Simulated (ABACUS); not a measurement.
## Geometry relaxation, with input and output: Si (part 1 of 2)

The run: geometry relaxation of Si (2 atoms in the cell). Method and program: Kohn-Sham DFT of a periodic cell, r2SCAN, SG15 ONCV 1.2 PBE, no spin polarisation (ABACUS 3.10.1).

The structure derives from a Materials Project entry.

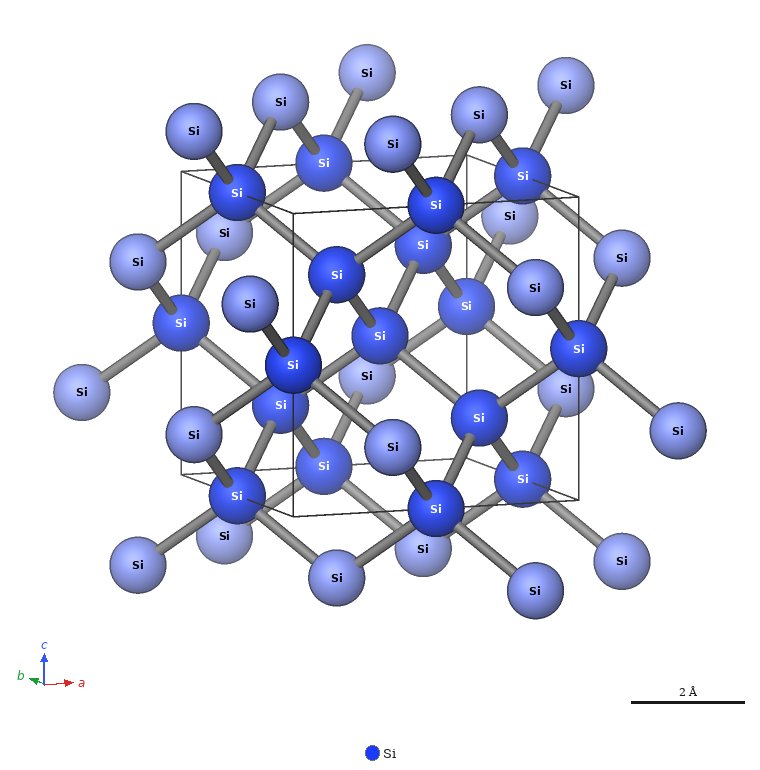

**Figure 1.** The starting structure (ball-and-stick view of the cell 4 times as large as that of the calculation, set on its symmetry axes, seen slightly off an axis; neighbours outside the cell are drawn fainter). Near neighbours in the crystal (not all of them lie inside the picture): Si has 4 Si at 2.36 Å.

Summary

- outcome: converged
- space group (tolerance 0.01 Å): Fd-3m (227)
- electrons treated: 8
- free energy: −214.3403 eV
- Fermi energy: 6.339 eV
- pressure: 0.00 GPa
- final volume: 41.14 Å³
- largest force (length of the vector) at the end: under 0.001 eV/Å
- final cell: a = 3.875 Å, b = 3.875 Å, c = 3.875 Å, α = 60.00°, β = 60.00°, γ = 60.00°
- hardware: 4 threads of Intel Xeon (Sapphire Rapids), 16 GiB of memory available, shared host

Remarks

Points of doubt noted for this run: home made orbitals.

Input file
```python
"""ABACUS run from a structure file: ASE reads it, the script writes STRU, KPT and INPUT."""
import re
import subprocess
from ase.io import read
from ase.units import Bohr

atoms = read("Si.xyz")
atoms = atoms[(-atoms.numbers).argsort(kind="stable")]  # ABACUS lists atoms element by element
pseudo = {'Si': 'Si_ONCV_PBE-1.2.upf'}
orbital = {'Si': 'Si_confined-atom_7au_2s2p1d.orb'}
magmoms = None
kmesh = [6, 6, 6]
params = {
    'suffix': 'Si',
    'calculation': 'cell-relax',
    'basis_type': 'lcao',
    'pseudo_dir': './',
    'orbital_dir': './',
    'symmetry': 1,
    'dft_functional': 'MGGA_X_R2SCAN+MGGA_C_R2SCAN',
    'ecutwfc': 100,
    'pseudo_rcut': 10,
    'nspin': 1,
    'nbands': 8,
    'ks_solver': 'genelpa',
    'smearing_method': 'fd',
    'smearing_sigma': 0.00367493,
    'scf_thr': 1e-07,
    'scf_nmax': 100,
    'mixing_type': 'broyden',
    'mixing_beta': 0.7,
    'cal_force': 1,
    'cal_stress': 1,
    'mixing_tau': 1,
    'out_mul': 1,
    'relax_nmax': 60,
    'force_thr_ev': 0.01,
    'relax_method': 'cg',
    'out_stru': 1,
    'stress_thr': 1,
}

symbols = atoms.get_chemical_symbols()
elements = list(dict.fromkeys(symbols))
lines = ["ATOMIC_SPECIES"] + [f"{e} {atoms.get_masses()[symbols.index(e)]:.4f} {pseudo[e]}" for e in elements]
if orbital:
    lines += ["", "NUMERICAL_ORBITAL"] + [orbital[e] for e in elements]
lines += ["", "LATTICE_CONSTANT", f"{1 / Bohr:.10f}", "", "LATTICE_VECTORS"]
lines += [" ".join(f"{x:.10f}" for x in v) for v in atoms.cell]
lines += ["", "ATOMIC_POSITIONS", "Direct"]
for e in elements:
    lines += ["", e, "0.0", str(symbols.count(e))]
    for i, p in enumerate(atoms.get_scaled_positions(wrap=False)):
        if symbols[i] == e:
            mag = "" if magmoms is None else " mag " + " ".join(str(x) for x in (magmoms[i] if isinstance(magmoms[i], list) else [magmoms[i]]))
            lines.append(" ".join(f"{x:.10f}" for x in p) + " 1 1 1" + mag)
open("STRU", "w").write("\n".join(lines) + "\n")
open("KPT", "w").write("K_POINTS\n0\nGamma\n%d %d %d 0 0 0\n" % tuple(kmesh))
open("INPUT", "w").write("INPUT_PARAMETERS\n" + "".join(f"{k:<20s}{v}\n" for k, v in params.items()))

done = subprocess.run(['mpirun', '-np', '4', 'abacus'])
if done.returncode:
    raise SystemExit(done.returncode)
log = open("OUT.Si/running_cell-relax.log").read()
print("final energy (eV):", re.findall(r"FINAL_ETOT_IS (\S+)", log))
```

File Si.xyz
```
2
Lattice="0.0000000000 2.7218511865 2.7218511865 2.7218511865 0.0000000000 2.7218511865 2.7218511865 2.7218511865 0.0000000000" Properties=species:S:1:pos:R:3 pbc="T T T"
Si     2.7218511865      2.7218511865      2.7218511865
Si     4.0827767798      4.0827767798      4.0827767798
```

File INPUT
```
INPUT_PARAMETERS
suffix              Si
calculation         cell-relax
basis_type          lcao
pseudo_dir          ./
orbital_dir         ./
symmetry            1
dft_functional      MGGA_X_R2SCAN+MGGA_C_R2SCAN
ecutwfc             100
pseudo_rcut         10
nspin               1
nbands              8
ks_solver           genelpa
smearing_method     fd
smearing_sigma      0.00367493
scf_thr             1e-07
scf_nmax            100
mixing_type         broyden
mixing_beta         0.7
cal_force           1
cal_stress          1
mixing_tau          1
out_mul             1
relax_nmax          60
force_thr_ev        0.01
relax_method        cg
out_stru            1
stress_thr          1
```

File STRU
```
ATOMIC_SPECIES
Si 28.0850 Si_ONCV_PBE-1.2.upf

NUMERICAL_ORBITAL
Si_confined-atom_7au_2s2p1d.orb

LATTICE_CONSTANT
1.8897261258

LATTICE_VECTORS
0.0000000000 2.7218511865 2.7218511865
2.7218511865 0.0000000000 2.7218511865
2.7218511865 2.7218511865 0.0000000000

ATOMIC_POSITIONS
Direct

Si
0.0
2
0.5000000000 0.5000000000 0.5000000000 1 1 1
0.7500000000 0.7500000000 0.7500000000 1 1 1
```

File KPT
```
K_POINTS
0
Gamma
6 6 6 0 0 0
```

Launch command:
```bash
OMP_NUM_THREADS=1 python run_abacus.py > log
```

What the program printed
```
ABACUS v3.10.1

               Atomic-orbital Based Ab-initio Computation at UStc

 ------------------------------------------------------------------------------------

 READING GENERAL INFORMATION
                           global_out_dir = OUT.Si/
                           global_in_card = INPUT
                               pseudo_dir = ./
                              orbital_dir = ./
                                    DSIZE = 4
                                    GSIZE = 1

 READING UNITCELL INFORMATION
                                    ntype = 1
                  lattice constant (Bohr) = 1.88973
              lattice constant (Angstrom) = 1

 READING ATOM TYPE 1
                               atom label = Si
                      L=0, number of zeta = 2
                      L=1, number of zeta = 2
                      L=2, number of zeta = 1
             number of atom for this type = 2

                        TOTAL ATOM NUMBER = 2
DIRECT COORDINATES
    atom                   x                   y                   z     mag                  vx                  vy                  vz
taud_Si1            0.5000000000        0.5000000000        0.5000000000  0.0000        0.0000000000        0.0000000000        0.0000000000
taud_Si2            0.7500000000        0.7500000000        0.7500000000  0.0000        0.0000000000        0.0000000000        0.0000000000

                          Volume (Bohr^3) = 272.157
                             Volume (A^3) = 40.3295

 Lattice vectors: (Cartesian coordinate: in unit of a_0)
                   +0            +2.72185            +2.72185
             +2.72185                  +0            +2.72185
             +2.72185            +2.72185                  +0
 Reciprocal vectors: (Cartesian coordinate: in unit of 2 pi/a_0)
            -0.183699           +0.183699           +0.183699
            +0.183699           -0.183699           +0.183699
            +0.183699           +0.183699           -0.183699
 The esolver type has been set to : ksdft_lcao

                PAO radial cut off (Bohr) = 10

 Read in pseudopotential file is Si_ONCV_PBE-1.2.upf
                     pseudopotential type = NC
          exchange-correlation functional = PBE
                 nonlocal core correction = 0
                        valence electrons = 4
                                     lmax = 1
                           number of zeta = 0
                     number of projectors = 4
                           L of projector = 0
                           L of projector = 0
                           L of projector = 1
                           L of projector = 1
 XC functional updated to : MGGA_X_R2SCAN+MGGA_C_R2SCAN
          exchange-correlation functional = MGGA_X_R2SCAN+MGGA_C_R2SCAN
     initial pseudo atomic orbital number = 0

 SETUP THE ELECTRONS NUMBER
            electron number of element Si = 4
      total electron number of element Si = 8
            AUTOSET number of electrons:  = 8
                           occupied bands = 4
                                   NLOCAL = 26
                                   NBANDS = 8
                                   NBANDS = 8
                                   NLOCAL = 26

 SETUP THE PLANE WAVE BASIS
 energy cutoff for charge/potential (unit:Ry) = 400
            fft grid for charge/potential = [ 48, 48, 48 ]
                        fft grid division = [ 4, 4, 4 ]
        big fft grid for charge/potential = [ 12, 12, 12 ]
                                     nbxx = 432
                                     nrxx = 27648

 SETUP PLANE WAVES FOR CHARGE/POTENTIAL
                    number of plane waves = 36685
                         number of sticks = 1459

 PARALLEL PW FOR CHARGE/POTENTIAL
     PROC   COLUMNS(POT)             PW
        1            365           9172
        2            365           9172
        3            364           9170
        4            365           9171
 --------------- sum -------------------
        4           1459          36685
                            number of |g| = 358
                                  max |g| = 36.1748
                                  min |g| = 0

----------- Double Check Mixing Parameters Begin ------------
mixing_type: broyden
mixing_beta: 0.7
mixing_gg0: 1
mixing_gg0_min: 0.1
mixing_ndim: 8
----------- Double Check Mixing Parameters End ------------

 LATTICE VECTORS: (CARTESIAN COORDINATE: IN UNIT OF A0)
                   +0            +2.72185            +2.72185
             +2.72185                  +0            +2.72185
             +2.72185            +2.72185                  +0
                       right hand lattice = 1
                                   NORM_A = 3.84928
                                   NORM_B = 3.84928
                                   NORM_C = 3.84928
                           ALPHA (DEGREE) = 60
                           BETA  (DEGREE) = 60
                           GAMMA (DEGREE) = 60

 The lattice vectors have been changed (STRU_SIMPLE.cif)

(for optimal symmetric configuration:)
                             BRAVAIS TYPE = 3
                     BRAVAIS LATTICE NAME = 03. Cubic F (face-centered)
                                    ibrav = 3
                                    IBRAV = 3
                                  BRAVAIS = FACE CENTERED CUBIC
                       LATTICE CONSTANT A = 5.4437
Original cell was already a primitive cell.
                        ROTATION MATRICES = 48
              PURE POINT GROUP OPERATIONS = 24
                   SPACE GROUP OPERATIONS = 48
                                       C2 = 3
                                       C3 = 8
                                       C4 = 0
                                       C6 = 0
                                       S1 = 6
                                       S3 = 0
                                       S4 = 6
                                       S6 = 0
                              POINT GROUP = T_d
               POINT GROUP IN SPACE GROUP = O_h

 SETUP K-POINTS
                                    nspin = 1
                   Input type of k points = Monkhorst-Pack(Gamma)
                                   nkstot = 216
                       right hand lattice = 1
(for reciprocal lattice: )
                             BRAVAIS TYPE = 2
                     BRAVAIS LATTICE NAME = 02. Cubic I (body-centered)
                                    ibrav = 2
                       right hand lattice = 1
(for k-lattice: )
                             BRAVAIS TYPE = 2
                     BRAVAIS LATTICE NAME = 02. Cubic I (body-centered)
                                    ibrav = 2
                       right hand lattice = 1
                        ROTATION MATRICES = 48
                               nkstot_ibz = 16
K-POINTS REDUCTION ACCORDING TO SYMMETRY
     IBZ    DIRECT_X    DIRECT_Y    DIRECT_Z  WEIGHT  ibz2bz
       1  0.00000000  0.00000000  0.00000000  0.0046       0
       2  0.16666667  0.16666667  0.16666667  0.0370       1
       3  0.33333333  0.33333333  0.33333333  0.0370       2
       4  0.50000000  0.50000000  0.50000000  0.0185       3
       5  0.16666667  0.16666667  0.00000000  0.0278       7
       6  0.33333333  0.33333333  0.16666667  0.1111       8
       7  0.50000000  0.50000000  0.33333333  0.1111       9
       8  0.50000000  0.33333333  0.33333333  0.1111      10
       9  0.33333333  0.16666667  0.16666667  0.0556      11
      10  0.33333333  0.33333333  0.00000000  0.0278      14
      11  0.50000000  0.50000000  0.16666667  0.1111      15
      12 -0.33333333  0.33333333  0.33333333  0.0556      16
      13  0.50000000  0.50000000  0.00000000  0.0139      21
      14  0.50000000  0.33333333  0.16666667  0.1111      51
      15  0.50000000  0.33333333 -0.33333333  0.1111      52
      16  0.50000000  0.33333333 -0.16666667  0.0556      58

                               nkstot now = 16
[... K-POINTS DIRECT COORDINATES: 16 rows ...]

           k-point number in this process = 16
       minimum distributed K point number = 16
[... stars of the k points ...]

[... K-POINTS CARTESIAN COORDINATES: 16 rows ...]

[... K-POINTS DIRECT COORDINATES: 16 rows ...]

 SETUP PLANE WAVES FOR WAVE FUNCTIONS
     energy cutoff for wavefunc (unit:Ry) = 100
              fft grid for wave functions = [ 48, 48, 48 ]
                    number of plane waves = 5769
                         number of sticks = 421

 PARALLEL PW FOR WAVE FUNCTIONS
     PROC   COLUMNS(POT)             PW
        1            105           1442
        2            106           1445
        3            105           1441
        4            105           1441
 --------------- sum -------------------
        4            421           5769

 SET NONLOCAL PSEUDOPOTENTIAL PROJECTORS
 max number of nonlocal projetors among all species is 4

 -------------------------------------------
 STEP OF RELAXATION : 1
 -------------------------------------------

 SETUP SEARCHING RADIUS FOR PROGRAM TO SEARCH ADJACENT ATOMS
                  longest orb rcut (Bohr) = 7
   longest nonlocal projector rcut (Bohr) = 3.64
                     search radius (Bohr) = 21.3
              searching radius is (Bohr)) = 21.3
         searching radius unit is (Bohr)) = 1.89
                         PeriodicBoundary = 1
                        Radius(unit:lat0) = 11.3
                                   glayer = [ 5, 5, 5 ]
                             glayer_minus = [ 4, 4, 4 ]

Find the coordinate range of the input atom(unit:lat0).
                                  min_tau = [ -19.1, -19.1, -19.1 ]
                                  max_tau = [ 25.9, 25.9, 25.9 ]
                                BoxNumber = [ 9, 9, 9 ]

 SETUP EXTENDED REAL SPACE GRID FOR GRID INTEGRATION
                          real space grid = [ 48, 48, 48 ]
                 big cell numbers in grid = [ 12, 12, 12 ]
             meshcell numbers in big cell = [ 4, 4, 4 ]
                        extended fft grid = [ 15, 15, 15 ]
                dimension of extened grid = [ 43, 43, 43 ]
                            UnitCellTotal = 125
              Atom number in sub-FFT-grid = 2
    Local orbitals number in sub-FFT-grid = 26
                                ParaV.nnr = 13945
                                 init_chg = atomic

 LCAO ALGORITHM --------------- ION=   1  ELEC=   1--------------------------------

 Density error is 0.142027336752
----------------------------------------------------------
     Energy           Rydberg                 eV
----------------------------------------------------------
 E_KohnSham     -15.7484175818       -214.2682135961
 E_Harris       -15.5365662979       -211.3858290065
 E_Fermi        0.4539995152         6.1769802959
----------------------------------------------------------

 LCAO ALGORITHM --------------- ION=   1  ELEC=   2--------------------------------

 Density error is 0.0479034794107
----------------------------------------------------------
     Energy           Rydberg                 eV
----------------------------------------------------------
 E_KohnSham     -15.7532484509       -214.3339409413
 E_Harris       -15.6970856094       -213.5698062813
 E_Fermi        0.4711860903         6.4108156458
----------------------------------------------------------

 LCAO ALGORITHM --------------- ION=   1  ELEC=   3--------------------------------

 Density error is 0.00408187163104
----------------------------------------------------------
     Energy           Rydberg                 eV
----------------------------------------------------------
 E_KohnSham     -15.7533587294       -214.3354413583
 E_Harris       -15.7505265979       -214.2969082320
 E_Fermi        0.4791044289         6.5185501702
----------------------------------------------------------

 LCAO ALGORITHM --------------- ION=   1  ELEC=   4--------------------------------

 Density error is 0.000765479265425
----------------------------------------------------------
     Energy           Rydberg                 eV
----------------------------------------------------------
 E_KohnSham     -15.7533633458       -214.3355041671
 E_Harris       -15.7543195371       -214.3485138175
 E_Fermi        0.4799458458         6.5299982342
----------------------------------------------------------

 LCAO ALGORITHM --------------- ION=   1  ELEC=   5--------------------------------

 Density error is 0.000111273823696
----------------------------------------------------------
     Energy           Rydberg                 eV
----------------------------------------------------------
 E_KohnSham     -15.7533633793       -214.3355046224
 E_Harris       -15.7535197110       -214.3376316252
 E_Fermi        0.4798719309         6.5289925712
----------------------------------------------------------

 LCAO ALGORITHM --------------- ION=   1  ELEC=   6--------------------------------

 Density error is 8.14282866701e-06
```
